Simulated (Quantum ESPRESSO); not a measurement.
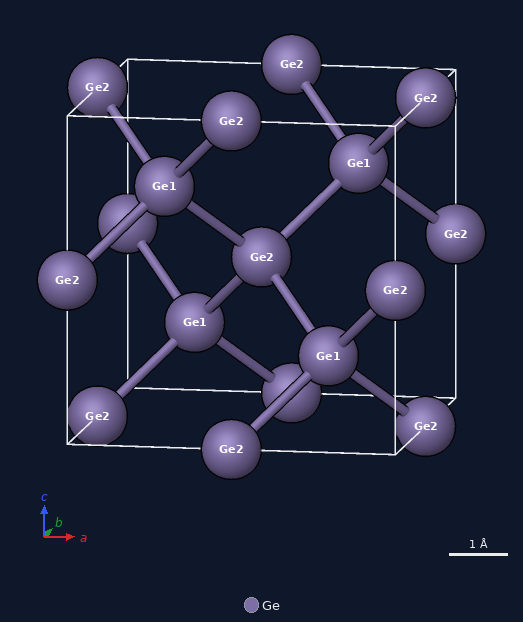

Fig. 1: The structure (ball-and-stick view of the cell 4 times as large as that of the calculation, set on its symmetry axes, seen slightly off an axis; atoms are numbered from 1 in the order of the input). Near neighbours in the crystal (not all of them lie inside the picture): Ge has 4 Ge at 2.50 Å.

**Ge: single-point calculation (part 1 of 2)**

- system: Ge (Fd-3m, 2 atoms in the cell)
- method: Kohn-Sham DFT of a periodic cell, rev-vdW-DF2, PseudoDojo 0.4.1 SR PBE standard, no spin polarisation (Quantum ESPRESSO 7.5)

The structure derives from an entry of the Crystallography Open Database. The volume is scaled by 1.06.

### Output
```
This program is part of the open-source Quantum ESPRESSO suite
     for quantum simulation of materials; please cite
         "P. Giannozzi et al., J. Phys.:Condens. Matter 21 395502 (2009);
         "P. Giannozzi et al., J. Phys.:Condens. Matter 29 465901 (2017);
         "P. Giannozzi et al., J. Chem. Phys. 152 154105 (2020);
          URL
     in publications or presentations arising from this work. More details at

     IMPORTANT: XC functional enforced from input :
     Exchange-correlation= VDW-DF2-B86R
                           (   1   4  26   0   2   0   0)
     Any further DFT definition will be discarded
     Please, verify this is what you really want

     Message from routine setup:
     using ibrav=0 with symmetry is DISCOURAGED, use correct ibrav instead

     G-vector sticks info
     --------------------
     sticks:   dense  smooth     PW     G-vecs:    dense   smooth      PW
     Sum        1285    1285    379                30347    30347    4813

     Using Slab Decomposition

     bravais-lattice index     =            0
     lattice parameter (alat)  =       7.7085  a.u.
     unit-cell volume          =     323.8843 (a.u.)^3
     number of atoms/cell      =            2
     number of atomic types    =            1
     number of electrons       =        28.00
     number of Kohn-Sham states=           21
     kinetic-energy cutoff     =      78.0000  Ry
     charge density cutoff     =     312.0000  Ry
     scf convergence threshold =      4.0E-10
     mixing beta               =       0.5000
     number of iterations used =            8  plain     mixing
     Exchange-correlation= VDW-DF2-B86R
                           (   1   4  26   0   2   0   0)

     celldm(1)=   7.708472  celldm(2)=   0.000000  celldm(3)=   0.000000
     celldm(4)=   0.000000  celldm(5)=   0.000000  celldm(6)=   0.000000

     crystal axes: (cart. coord. in units of alat)
               a(1) = (   0.000000   0.707107   0.707107 )
               a(2) = (   0.707107   0.000000   0.707107 )
               a(3) = (   0.707107   0.707107   0.000000 )

     reciprocal axes: (cart. coord. in units 2 pi/alat)
               b(1) = ( -0.707107  0.707107  0.707107 )
               b(2) = (  0.707107 -0.707107  0.707107 )
               b(3) = (  0.707107  0.707107 -0.707107 )

     PseudoPot. # 1 for Ge read from file:
     Ge.upf
     Pseudo is Norm-conserving + core correction, Zval = 14.0
     Generated using ONCVPSP code by D. R. Hamann
     Using radial grid of 1560 points,  6 beta functions with:
                l(1) =   0
                l(2) =   0
                l(3) =   1
                l(4) =   1
                l(5) =   2
                l(6) =   2

     atomic species   valence    mass     pseudopotential
     Ge               14.00    72.63000     Ge( 1.00)

     48 Sym. Ops., with inversion, found (24 have fractional translation)

   Cartesian axes

     site n.     atom                  positions (alat units)
         1        Ge     tau(   1) = (   1.0606602   1.0606602   1.0606602  )
         2        Ge     tau(   2) = (   0.7071068   0.7071068   0.7071068  )

     number of k points=    29  Fermi-Dirac smearing, width (Ry)=  0.0037
                       cart. coord. in units 2pi/alat
        k(    1) = (   0.0000000   0.0000000   0.0000000), wk =   0.0039062
        k(    2) = (   0.0883883   0.0883883  -0.0883883), wk =   0.0312500
        k(    3) = (   0.1767767   0.1767767  -0.1767767), wk =   0.0312500
        k(    4) = (   0.2651650   0.2651650  -0.2651650), wk =   0.0312500
        k(    5) = (  -0.3535534  -0.3535534   0.3535534), wk =   0.0156250
        k(    6) = (   0.1767767   0.0000000   0.0000000), wk =   0.0234375
        k(    7) = (   0.2651650   0.0883883  -0.0883883), wk =   0.0937500
        k(    8) = (   0.3535534   0.1767767  -0.1767767), wk =   0.0937500
        k(    9) = (  -0.2651650  -0.4419417   0.4419417), wk =   0.0937500
        k(   10) = (  -0.1767767  -0.3535534   0.3535534), wk =   0.0937500
        k(   11) = (  -0.0883883  -0.2651650   0.2651650), wk =   0.0937500
        k(   12) = (   0.0000000  -0.1767767   0.1767767), wk =   0.0468750
        k(   13) = (   0.3535534   0.0000000   0.0000000), wk =   0.0234375
        k(   14) = (   0.4419417   0.0883883  -0.0883883), wk =   0.0937500
        k(   15) = (  -0.1767767  -0.5303301   0.5303301), wk =   0.0937500
        k(   16) = (  -0.0883883  -0.4419417   0.4419417), wk =   0.0937500
        k(   17) = (   0.0000000  -0.3535534   0.3535534), wk =   0.0468750
        k(   18) = (   0.5303301  -0.0000000   0.0000000), wk =   0.0234375
        k(   19) = (  -0.0883883  -0.6187184   0.6187184), wk =   0.0937500
        k(   20) = (   0.0000000  -0.5303301   0.5303301), wk =   0.0468750
        k(   21) = (  -0.7071068   0.0000000   0.0000000), wk =   0.0117188
        k(   22) = (   0.3535534   0.1767767   0.0000000), wk =   0.0937500
        k(   23) = (  -0.2651650  -0.4419417   0.6187184), wk =   0.1875000
        k(   24) = (  -0.1767767  -0.3535534   0.5303301), wk =   0.0937500
        k(   25) = (  -0.1767767  -0.5303301   0.7071068), wk =   0.0937500
        k(   26) = (  -0.0883883  -0.4419417   0.6187184), wk =   0.1875000
        k(   27) = (   0.0000000  -0.3535534   0.5303301), wk =   0.0937500
        k(   28) = (  -0.7071068   0.1767767  -0.0000000), wk =   0.0468750
        k(   29) = (  -0.7071068   0.3535534   0.0000000), wk =   0.0234375

     Dense  grid:    30347 G-vectors     FFT dimensions: (  48,  48,  48)

     Initial potential from superposition of free atoms

     starting charge      27.9984, renormalised to      28.0000

     %%%%%%%%%%%%%%%%%%%%%%%%%%%%%%%%%%%%%%%%%%%%%%%%%%%%%%%%%%%%%%%%%%%%%%%%
     %                                                                      %
     % You are using vdW-DF, which was implemented by the Thonhauser group. %
     % Please cite the following two papers that made this development      %
     % possible and the two reviews that describe the various versions:     %
     %                                                                      %
     %   T. Thonhauser et al., PRL 115, 136402 (2015).                      %
     %   T. Thonhauser et al., PRB 76, 125112 (2007).                       %
     %   K. Berland et al., Rep. Prog. Phys. 78, 066501 (2015).             %
     %   D.C. Langreth et al., J. Phys.: Condens. Matter 21, 084203 (2009). %
     %                                                                      %
     % If you are calculating stress with vdW-DF, please also cite:         %
     %                                                                      %
     %   R. Sabatini et al., J. Phys.: Condens. Matter 24, 424209 (2012).   %
     %                                                                      %
     %%%%%%%%%%%%%%%%%%%%%%%%%%%%%%%%%%%%%%%%%%%%%%%%%%%%%%%%%%%%%%%%%%%%%%%%

     %%%%%%%%%%%%%%%%%%%%%%%%%%%%%%%%%%%%%%%%%%%%%%%%%%%%%%%%%%%%%%%%%%%%%%%%
     %                                                                      %
     %  vdW-DF NEWS:                                                        %
     %                                                                      %
     %  * vdW-DF3 is now available. DOI: 10.1021/acs.jctc.0c00471           %
     %    use with input_dft = 'vdW-DF3-opt1' or 'vdW-DF3-opt2'             %
     %                                                                      %
     %  * Unscreened and range-separated hybrid vdW-DF-cx functionals       %
     %    DOI: 10.1063/1.4986522 and 10.1088/1361-648X/ac2ad2               %
     %    use with input_dft = 'vdW-DF-cx0'    and 'vdW-DF-ahcx'            %
     %  * Unscreened and range-separated hybrid vdW-DF2-b86r functionals    %
     %    DOI: 10.1063/1.4986522 and DOI: 10.1103/PhysRevX.12.041003        %
     %    use with input_dft = 'vdW-DF2-br0' and 'vdW-DF2-ahbr'             %
     %                                                                      %
     %%%%%%%%%%%%%%%%%%%%%%%%%%%%%%%%%%%%%%%%%%%%%%%%%%%%%%%%%%%%%%%%%%%%%%%%

     Starting wfcs are   18 randomized atomic wfcs +    3 random wfcs

     Self-consistent Calculation

     iteration #  1     ecut=    78.00 Ry     beta= 0.50
     Davidson diagonalization with overlap
     ethr =  1.00E-02,  avg # of iterations =  5.3

     Threshold (ethr) on eigenvalues was too large:
     Diagonalizing with lowered threshold

     Davidson diagonalization with overlap
     ethr =  1.35E-04,  avg # of iterations =  2.7

     total energy              =    -356.94909618 Ry
     estimated scf accuracy    <       0.03826995 Ry

     iteration #  2     ecut=    78.00 Ry     beta= 0.50
     Davidson diagonalization with overlap
     ethr =  1.37E-04,  avg # of iterations =  1.0

     total energy              =    -356.94827589 Ry
     estimated scf accuracy    <       0.00668908 Ry

     iteration #  3     ecut=    78.00 Ry     beta= 0.50
     Davidson diagonalization with overlap
     ethr =  2.39E-05,  avg # of iterations =  2.3

     total energy              =    -356.94882648 Ry
     estimated scf accuracy    <       0.00012889 Ry

     iteration #  4     ecut=    78.00 Ry     beta= 0.50
     Davidson diagonalization with overlap
     ethr =  4.60E-07,  avg # of iterations =  4.2

     total energy              =    -356.94884754 Ry
     estimated scf accuracy    <       0.00002025 Ry

     iteration #  5     ecut=    78.00 Ry     beta= 0.50
     Davidson diagonalization with overlap
     ethr =  7.23E-08,  avg # of iterations =  2.0

     total energy              =    -356.94885079 Ry
     estimated scf accuracy    <       0.00000186 Ry

     iteration #  6     ecut=    78.00 Ry     beta= 0.50
     Davidson diagonalization with overlap
     ethr =  6.63E-09,  avg # of iterations =  1.8

     total energy              =    -356.94885083 Ry
     estimated scf accuracy    <       0.00000009 Ry

     iteration #  7     ecut=    78.00 Ry     beta= 0.50
     Davidson diagonalization with overlap
     ethr =  3.33E-10,  avg # of iterations =  2.0

     total energy              =    -356.94885087 Ry
     estimated scf accuracy    <       0.00000002 Ry

     iteration #  8     ecut=    78.00 Ry     beta= 0.50
     Davidson diagonalization with overlap
     ethr =  6.23E-11,  avg # of iterations =  2.0

     total energy              =    -356.94885088 Ry
     estimated scf accuracy    <          4.5E-09 Ry

     iteration #  9     ecut=    78.00 Ry     beta= 0.50
     Davidson diagonalization with overlap
     ethr =  1.62E-11,  avg # of iterations =  2.0

     End of self-consistent calculation

          k = 0.0000 0.0000 0.0000 (  3719 PWs)   bands (ev):

   -16.0204 -16.0204 -16.0204 -15.9890 -15.9890 -15.8032 -15.8032 -15.8032
   -15.7954 -15.7954  -3.7819   7.8979   8.6034   8.6034   8.6034  11.1293
    11.1293  11.1293  14.8610  18.0213  18.0214

          k = 0.0884 0.0884-0.0884 (  3773 PWs)   bands (ev):

   -16.0275 -16.0275 -16.0182 -15.9792 -15.9792 -15.8153 -15.8153 -15.8058
   -15.7849 -15.7849  -3.6029   6.0586   8.2953   8.2953   9.2946  11.5447
    11.5447  11.8889  15.7485  17.1764  17.1764

          k = 0.1768 0.1768-0.1768 (  3756 PWs)   bands (ev):

   -16.0364 -16.0364 -16.0127 -15.9642 -15.9642 -15.8280 -15.8280 -15.8121
   -15.7753 -15.7753  -3.0853   3.8839   7.7832   7.7832   8.9966  12.1573
    12.1573  13.8368  16.5175  16.9210  16.9210

          k = 0.2652 0.2652-0.2652 (  3768 PWs)   bands (ev):
```

The rev-vdW-DF2 single point behind this (2 atoms in its input) took 1.7 min of wall time on one thread of Arm Neoverse V1. Launch command: `OMP_NUM_THREADS=1 pw.x -in pw.in > pw.out`. The host was shared with other jobs, which can slow a run.
